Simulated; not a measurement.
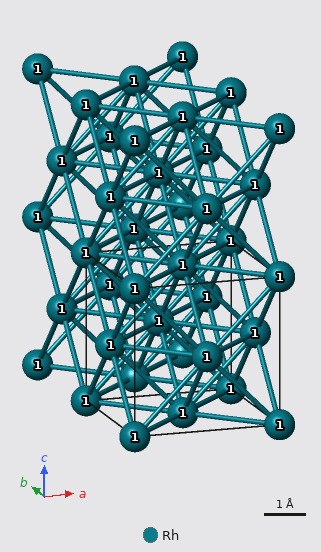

The starting point is a symmetric starting cell of Rh. Style: ball-and-stick. Shown: the conventional cell (4 times the calculation's cell), repeated 1 × 2 × 2 with one cell outlined, slightly off an axis. Lengths and directions refer to the drawn axes.

Computed with DFT PBEsol, scalar-relativistic, plane waves, PAW. Set-up: plane-wave cutoff 420 eV; k-point mesh 16 × 16 × 16; occupations gaussian; smearing width 0.1 eV; no spin polarisation.

Change: The cell is strained by +3.0 % along b and +4.5 % across it (volume +12.5 %), the atoms keeping their fractional coordinates. No relaxation follows. The starting cell wasn't computed here and needn't be at equilibrium, so the pressure needn't be due to the change alone.

The input:
```yaml
crystal:
  lattice:
    - [0.0, 1.958748624, 1.987271874]
    - [1.987271874, 0.0, 1.987271874]
    - [1.987271874, 1.958748624, 0.0]
  atoms:
    - { symbol: Rh, position: [0.0, 0.0, 0.0] }
basis:
  ecutwfc: 420
kpoints:
  mp_grid: { grid: [16, 16, 16] }
hamiltonian:
  xc: pbesol
scf:
  occupations: { method: gaussian, width: 0.1 }
output:
  forces: true
  stress: true
  eigenvalues: true
```

Command:
```bash
dft run input.yaml --threads 1 --pin off --max-ram 1331MiB --backend cpu --events-out ev --progress --plain --runs-dir out
```

> What is the effect?

Near-neighbour distances before and after: Rh–Rh 2.689 → 2.790 to 2.810 Å. The space group (tolerance 0.01 Å) goes from Fm-3m (No. 225) to I4/mmm (No. 139). The pressure is −28.2 GPa (not all of it need come from the change, since the unchanged cell can be under pressure at this level too). The principal stresses (compression positive) are −26.6 GPa along b and −29.0 GPa across it. All forces vanish by symmetry.

Drawn alike, the variant:

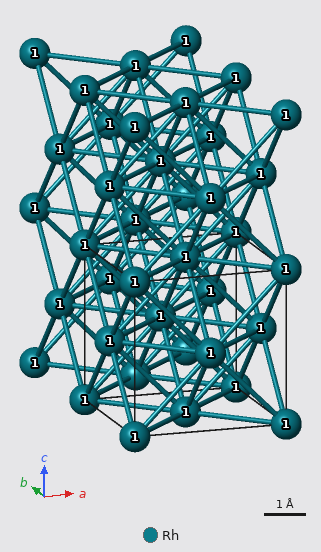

Run time: the PBEsol single point behind this took 1.8 s on one thread (processor not recorded). The program was a development build.
